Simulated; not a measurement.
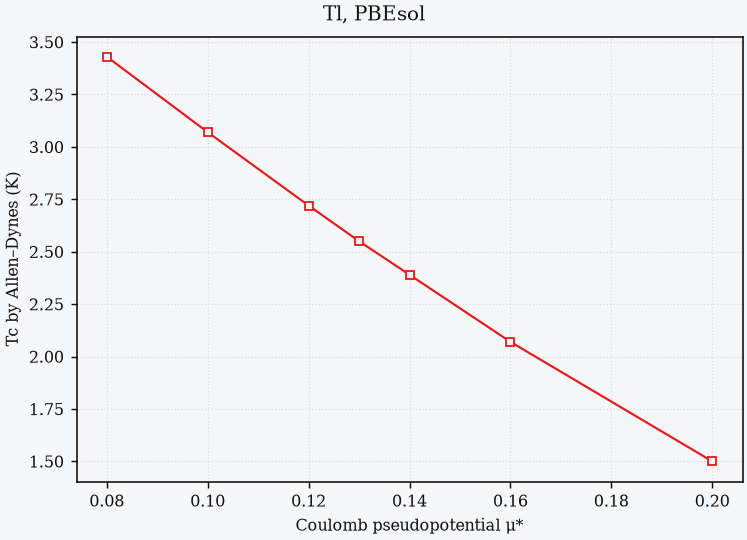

Plotted: Tc by Allen–Dynes against Coulomb pseudopotential μ* for Tl, space group P6_3/mmc (No. 194).

Starting cell:
```
CELL_PARAMETERS angstrom
3.46249 0.00000 0.00000
-1.73125 2.99861 0.00000
0.00000 0.00000 5.51913
ATOMIC_POSITIONS crystal
Tl 0.33333 0.66667 0.25000
Tl 0.66667 0.33333 0.75000
```

Computed with an electronic-structure code: superconducting transition temperature from harmonic electron-phonon coupling by linear response against the Coulomb pseudopotential at the given energy, zero where none is found over 0.1 K, no spin-orbit coupling; plane waves with PAW datasets, Γ-centred k mesh. Level: PBEsol.

wave cutoff 420 eV; k mesh 15×15×8; occupations Fermi–Dirac; smearing width 0.15 eV; pressure 0 GPa; phonon method linear response; q mesh 3×3×2; fine mesh 20×20×12; mu star energy 5.2 meV.

From this curve and the settings, what does the calculation give for the Tc by anisotropic Eliashberg theory at the same points?

The Tc by anisotropic Eliashberg theory falls from 3.34 K at Coulomb pseudopotential μ* 0.08 to 1.33 K at 0.20.

```csv
Coulomb pseudopotential μ*,Tc by anisotropic Eliashberg theory (K)
0.08,3.34
0.10,2.94
0.12,2.57
0.13,2.39
0.14,2.22
0.16,1.90
0.20,1.33
```

Keep in mind: fine mesh not converged; levels loosely converged; metal sensitive to the k mesh.

Run time: the PBEsol phonon run behind this needed 8.9 min on 2 threads (processor not recorded). The program was a development build.
